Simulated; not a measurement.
System: Ta4HN3 (slab).

```cif
data_structure
_symmetry_space_group_name_H-M 'P 1'
_symmetry_Int_Tables_number 1
_cell_length_a 3.1088
_cell_length_b 3.1088
_cell_length_c 26.6150
_cell_angle_alpha 90.000
_cell_angle_beta 90.000
_cell_angle_gamma 120.000
_cell_volume 222.77
loop_
_atom_site_label
_atom_site_type_symbol
_atom_site_fract_x
_atom_site_fract_y
_atom_site_fract_z
_atom_site_occupancy
Ta1 Ta 0.33333 0.66667 0.31937 1
N1 N 0.66667 0.33333 0.36705 1
Ta2 Ta 0.00000 0.00000 0.41474 1
N2 N 0.33333 0.66667 0.46401 1
Ta3 Ta 0.66667 0.33333 0.51298 1
N3 N 0.00000 0.00000 0.56001 1
Ta4 Ta 0.33333 0.66667 0.60431 1
H1 H 0.33333 0.66667 0.67028 1
```

Relaxed with some atoms or directions held in place (force components of up to 1.2 eV/Å remain).

These are results of an electronic-structure code, DFT r2SCAN, scalar-relativistic, plane waves, PAW, not measurements.

What can the converged valence pseudo-density and electron localisation function tell about the bonding?

Ta–H (1.76 Å): ρ at the midpoint is about 1.4 e/Å³; the ELF climbs to about 1 towards the hydrogen.
Ta–Ta (3.11 Å): ρ is about 0.24 e/Å³ halfway; the ELF is about 0.30 at the midpoint; no localised pair shows between them.

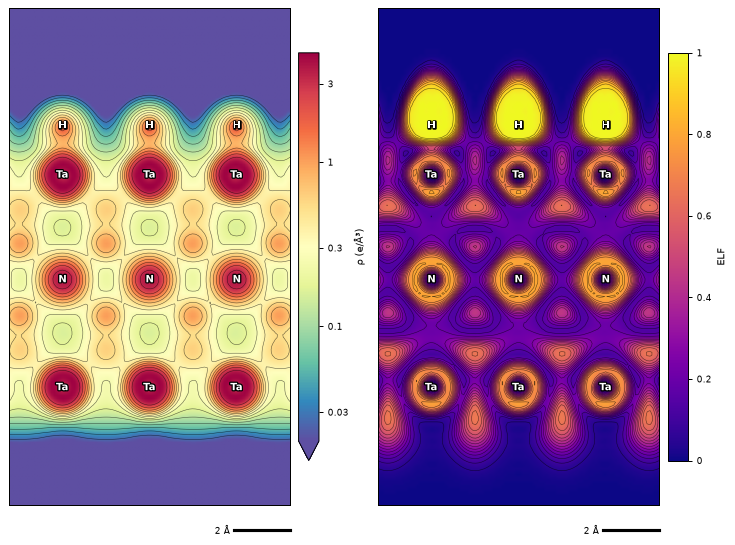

Computed valence pseudo-density and electron localisation function on the (010) plane of the calculation cell, a cut from vacuum to vacuum, in this order. Atoms just off the plane (N, 0.9 Å away and Ta, 0.9 Å away) can leave unmarked features too.

Cost: the r2SCAN relaxation behind this (8 atoms in its input) took 83 s (wall time) on 2 threads of Intel Xeon 6975P-C (Granite Rapids), with a peak memory of 1 GiB. Command: `dft run input.yaml --threads 2 --pin off --max-ram 5120MiB --backend cpu --events-out ev --progress --plain --runs-dir out`. The host was shared, so the time is rough. The program was a development build.
